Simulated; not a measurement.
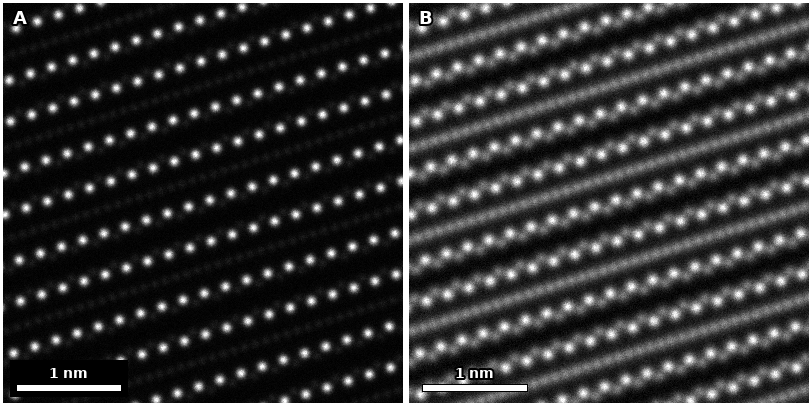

Two simulated images of the same area of Ca₂Bi (I4/mmm, No. 139) along [210], with a probe of 0.70 Å. One is incoherent Z contrast (Z^1.8 per atom), the other the projected potential of neutral atoms blurred by the probe (iDPC-like, thin sample). Brightness is counted from the darkest point of the image. Shot noise was added. Structure: the end point of a relaxation at fixed volume with the program, DFT r2SCAN, scalar-relativistic, plane waves, PAW.

Question: Which panel is which, and how can one tell?

Answer: A is the Z-contrast image and B the potential image. The columns of 1 Ca per repeat reach about 8 % of the brightest peak (1 Bi) in A but about 49 % in B, mainly since the potential grows much more slowly with atomic number.

A run of the r2SCAN fixed-volume relaxation behind this (6 atoms in its input) took 4.1 min of wall time on one thread of Intel Xeon Platinum 8488C (Sapphire Rapids), with a peak memory of 1.3 GiB. The host was shared, and the program was a development build.
